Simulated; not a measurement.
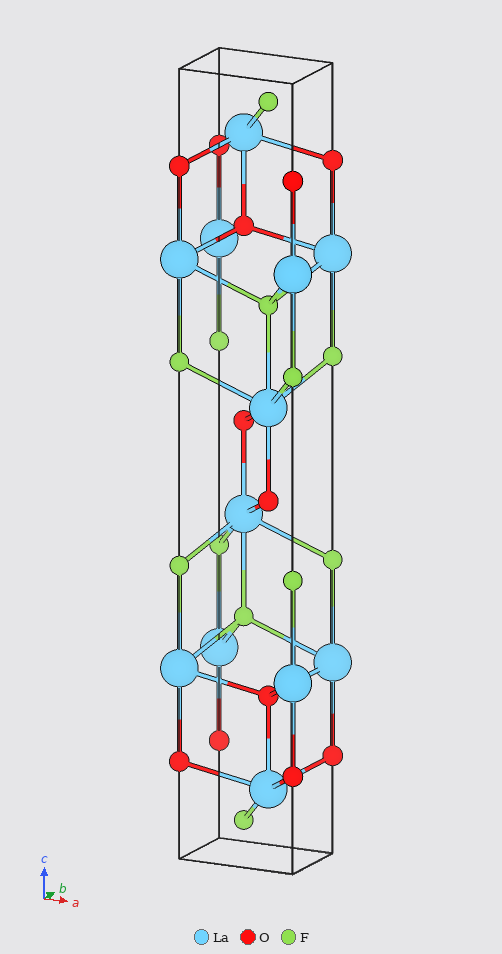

Ball-and-stick drawing of the structure, looking slightly off an axis. Atoms at the boundary of the conventional unit cell (the box) are drawn once for each face, edge or corner they touch.

LaOF, space group R-3m (No. 166), a = 4.07 Å, b = 4.07 Å, c = 20.38 Å, α = 90.00°, β = 90.00°, γ = 120.00°.

Run with DFT HSE06, scalar-relativistic, plane waves, PAW and these settings: a 420 eV plane-wave basis, k-points about 0.30 Å⁻¹ apart, Gaussian smearing of 0.05 eV, no spin polarisation.

### What is the band gap, if any?

An insulator at this level, with a gap of 5.84 eV on the k-mesh (the true edges may lie between mesh points, so the gap can be somewhat smaller).

### Under what pressure is the structure?

The computed pressure is -2.3 GPa (stretched: it would shrink).

It goes back to a structure as deposited in the Crystallography Open Database. Earlier steps of the study may have refined or changed the cell and positions. A calculation with the program used it as input.

Run time: the HSE06 single point behind this (6 atoms in its input) took 1.8 min of wall time on 4 threads of Arm Neoverse V1, with a peak memory of 4.3 GiB. The host was shared, and the program was a development build.
